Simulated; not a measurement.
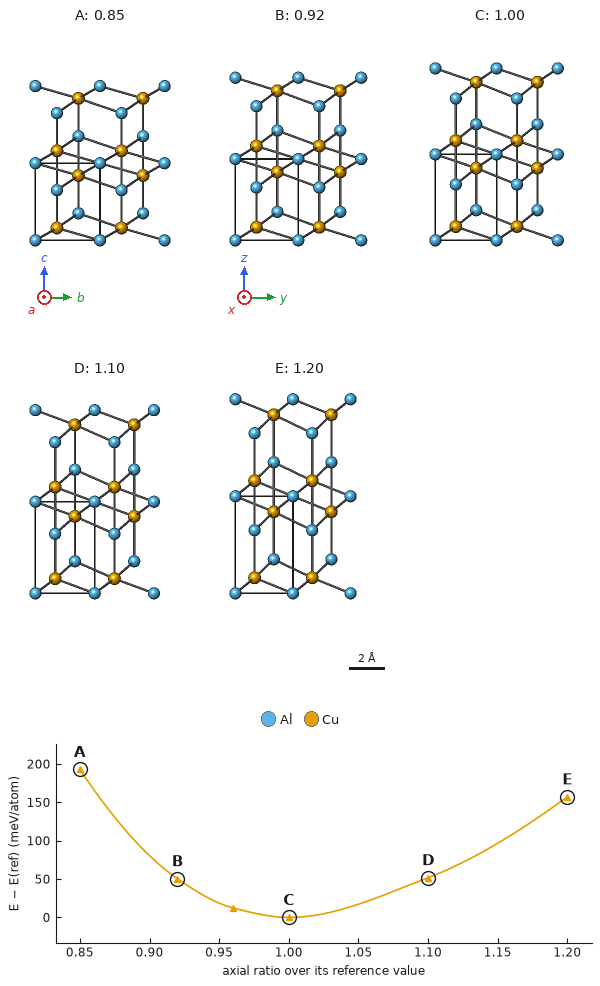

A scan of solid Al$_{3}$Cu$_{2}$ (P-3m1): the ratio of the cell's length along z to its lengths across, counted as 1 for the reference, is changed at fixed volume (a c/a path), with the atoms kept at their fractional coordinates. x, y and z are the Cartesian axes of the input. The lettered frames are marked on the plot. Style: ball-and-stick. Shown: the cell of the calculation, repeated 2 × 2 × 2 with one cell outlined, along the a axis.

The calculation used an electronic-structure code, DFT r2SCAN, scalar-relativistic, plane waves, PAW. Settings: plane-wave cutoff 500 eV; k-point mesh 18 × 18 × 10; occupations gaussian; smearing width 0.15 eV; no spin polarisation. Energies (free energies at the smearing named) are counted from the relaxed crystal.

> Read off the main features of the energy profile.

Of the computed points the lowest is at the relative ratio 1.00, 0.0 meV/atom. The end points stand at 193.0 meV/atom (0.85) and 157.3 meV/atom (1.20). The distortion keeps the space group P-3m1. At the relative ratio 1.20 the cell of the drawing goes a 4.102 → 3.860 Å, b 4.102 → 3.860 Å, c 4.990 → 5.635 Å.

Time and hardware: 6 of the runs behind this (r2SCAN single point; inputs of 5 atoms) took 2.4 to 3 min of wall time each (median 2.7 min), on one thread of Intel Xeon at 2.5 GHz (Skylake/Cascade Lake). The hosts were shared with other jobs. The program was a development build.
